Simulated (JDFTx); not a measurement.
## Energy of ZrC along an even scaling of the cell

System: ZrC (Fm-3m, 2 atoms in the cell).
Method: Kohn-Sham DFT of a periodic cell, LDA, PseudoDojo-SR-LDA-0.4.1-standard, no spin polarisation (JDFTx 1.7.0 (patched build)).

The 7 runs differ only in the geometry, by an even scaling of the cell at fixed fractional positions. The structure derives from an entry of the Crystallography Open Database.

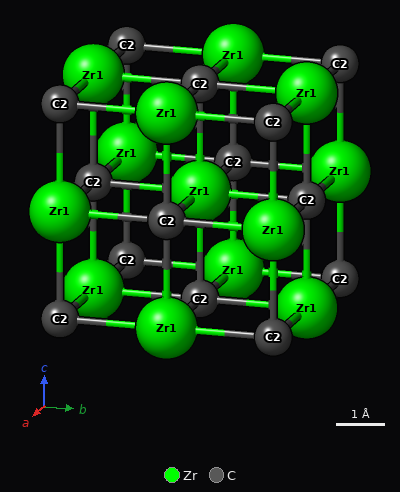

Figure 1. The structure of run 4 (ball-and-stick view of the cell 4 times as large as that of the calculation, set on its symmetry axes, seen slightly off an axis; atoms are numbered from 1 in the order of the input). An atom can appear more than once, as a periodic image.

## Input of run 4
```
lattice Face-Centered Cubic 8.9384045695
coords-type Lattice
ion Zr     0.5000000000     0.5000000000     0.5000000000 1
ion C      0.0000000000     0.0000000000     0.0000000000 1

ion-species pseudo/Zr.upf
ion-species pseudo/C.upf
elec-cutoff 41 328
elec-ex-corr lda-PW
kpoint-folding 10 10 10
elec-smearing Fermi 0.0018374661
elec-n-bands 14
electronic-SCF nIterations 100 energyDiffThreshold 1e-09
electronic-minimize nIterations 30 energyDiffThreshold 1e-7
forces-output-coords Cartesian

dump-name run.$VAR
dump End Ecomponents EigStats BandEigs Kpoints Forces Stress
```

Command:
```bash
jdftx -c 1 -i ZrC.in -o ZrC.out
```

Lattice vectors (Å) and fractional positions of run 4:
```
   0.000000    2.365000    2.365000
   2.365000    0.000000    2.365000
   2.365000    2.365000    0.000000
Zr  0.500000  0.500000  0.500000
C   0.000000  0.000000  0.000000
```

Run 6 has the same physical settings and fractional positions; its lattice vectors (Å) are:
```
   0.000000    2.396122    2.396122
   2.396122    0.000000    2.396122
   2.396122    2.396122    0.000000
```

## Results, with one run withheld

| run | volume per atom (Å³) | free energy per atom, from the lowest run given (meV) | pressure (GPa) |
| --- | --- | --- | --- |
| 1 | 12.434 | 0.00 | 1.56 |
| 2 | 12.699 | 1.60 | −3.54 |
| 3 | 12.963 | 11.20 | −8.13 |
| 4 | 13.228 | 28.00 | −12.26 |
| 5 | 13.493 | 51.25 | −15.97 |
| 6 | 13.757 | ? | ? |
| 7 | 14.022 | 114.60 | −22.29 |

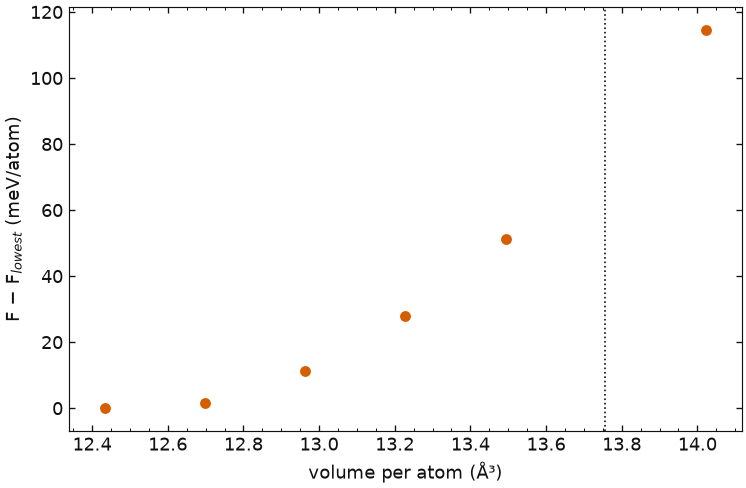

Figure 2. Free energy per atom of the runs given; the dotted line marks run 6.

Fit the runs given and predict run 6.

A cubic polynomial in V^(−2/3) (the Birch–Murnaghan form), fitted to the 6 runs given, misses them by at most 0.02 meV per atom. With x = V^(−2/3) − 0.17974 Å⁻², it reads F = 20.517 − 7244.8 x + 6.2689e+05 x² + 21033 x³ (meV per atom). At run 6 it gives 80.25 meV per atom, and the run itself gives 80.32. The slope of the fit gives a pressure −dF/dV of −19.23 GPa there, and the run prints −19.30 GPa. The two needn't agree exactly: the fit is approximate, and the printed stress carries an error of its own. The fit has its minimum at 12.515 Å³ per atom, where V d²F/dV² gives 246 GPa: the bulk modulus at this level, since symmetry fixes the shape and the positions.

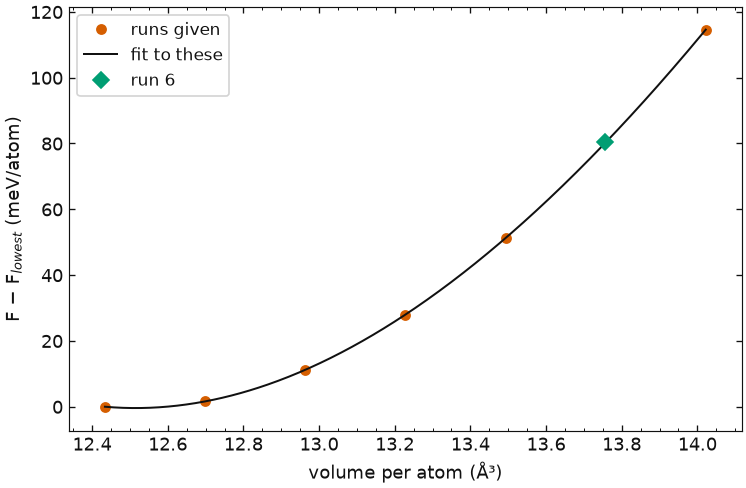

Figure 3. The fit and the withheld run.

## Some lines of the output (run 6)
```
[...]
unit cell volume = 185.675
     Etot =      -53.3409310467500077
        F =      -53.3410337804209433
	HOMO-LUMO gap: +0.002310
	Optical gap  : +0.023222 at state 28 ( [ +0.000000 +0.400000 +0.500000 ] spin 0 )
```

Cost: 7 timed runs behind this (LDA equation of state; inputs of 2 atoms) needed 43 to 60 s of wall time each (median 49 s), on one thread of Intel Xeon Platinum 8488C (Sapphire Rapids). The hosts were shared with other jobs.
